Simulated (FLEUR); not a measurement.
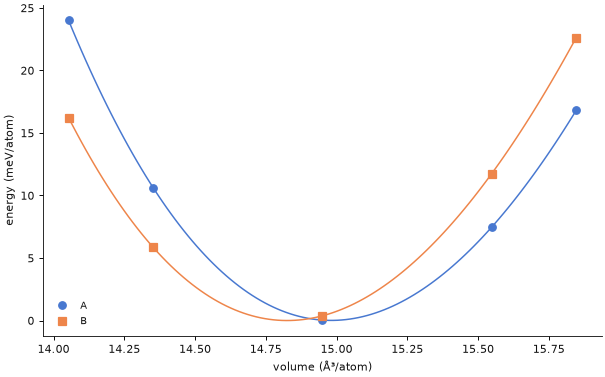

The plot gives the computed energy against volume, with one curve for each functional, for Si (space group I4_1/amd). The labels are replaced by letters. In alphabetical order the cases are: LDA; SCAN.

Method: all-electron LAPW DFT, no spin polarisation; energies at scaled volumes of the given cell, shape and fractions fixed, counted from the fit's minimum, third-order Birch-Murnaghan fit (FLEUR MaX-R8.1 (later development tree)). All runs: no spin polarisation.

```json
{"setting": "k mesh", "value": "11×11×11"}
{"setting": "occupations", "value": "Fermi–Dirac"}
{"setting": "smearing width", "value": "0.05 eV"}
{"setting": "potentials", "value": "all electron"}
```

### Which letter stands for which functional?

A: SCAN; B: LDA.

Limits of the calculation: the atomic fractions, and in a volume scan the shape, are frozen while scaling, which makes layered, chain and framework solids too stiff.
